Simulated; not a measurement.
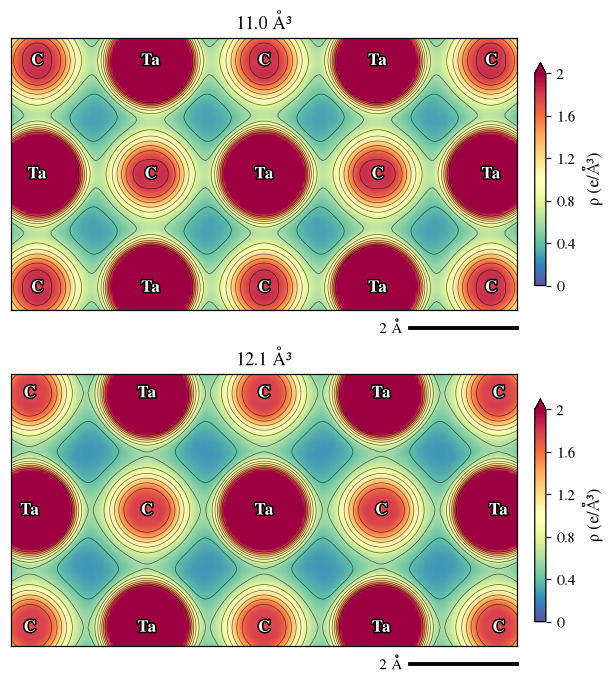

Ta₄C₃. The valence electron density of cells scaled evenly to different volumes (given per atom above each panel), on the (001) plane of each (indices in the axes of the cell below), at one length scale and on one colour scale.

A structure from a database of computed crystals, not necessarily the ambient phase.

Method: DFT PBE, scalar-relativistic, plane waves, PAW.

Core electrons are frozen (PAW), and the valence fields are smoothed inside the atomic spheres.

The largest cell:

```xyz
7
Lattice="4.3945 0.0000 0.0000 0.0000 4.3945 0.0000 0.0000 0.0000 4.3945" Properties=species:S:1:pos:R:3 pbc="T T T"
Ta    0.0000    2.1972    2.1972
Ta    2.1972    0.0000    2.1972
Ta    2.1972    2.1972    0.0000
Ta    0.0000    0.0000    0.0000
C     2.1972    0.0000    0.0000
C     0.0000    2.1972    0.0000
C     0.0000    0.0000    2.1972
```

| volume (Å³/atom) | Ta–C contact in the plane (Å) | ρ at its midpoint (e/Å³) | pressure (GPa) | 
| --- | --- | --- | --- |
| 11.00 | 2.127 | 0.689 | 48.8 | 
| 11.37 | 2.151 | ? | ? | 
| 12.12 | 2.197 | 0.595 | 9.5 | 

Estimate the missing row, and compare with the calculation.

Over the known rows ln ρ falls by 2.10 per Å of Ta–C distance (the line through the two), which gives 0.655 e/Å³ at 2.151 Å; the calculation gives 0.655 e/Å³. For the pressure, a straight line in volume between the neighbouring rows gives 35.8 GPa; the calculation gives 33.6, lower because pressure rises ever faster on compression.

Cost: 3 timed runs behind this (PBE single point; inputs of 7 atoms) took 13 to 17 s of wall time each, on 2 threads of Intel Xeon at 2.5 GHz (Skylake/Cascade Lake). Launch command: `dft run input.yaml --threads 2 --pin off --max-ram 5120MiB --backend cpu --events-out ev --progress --plain --runs-dir out`. The hosts were shared with other jobs. The program was a development build.
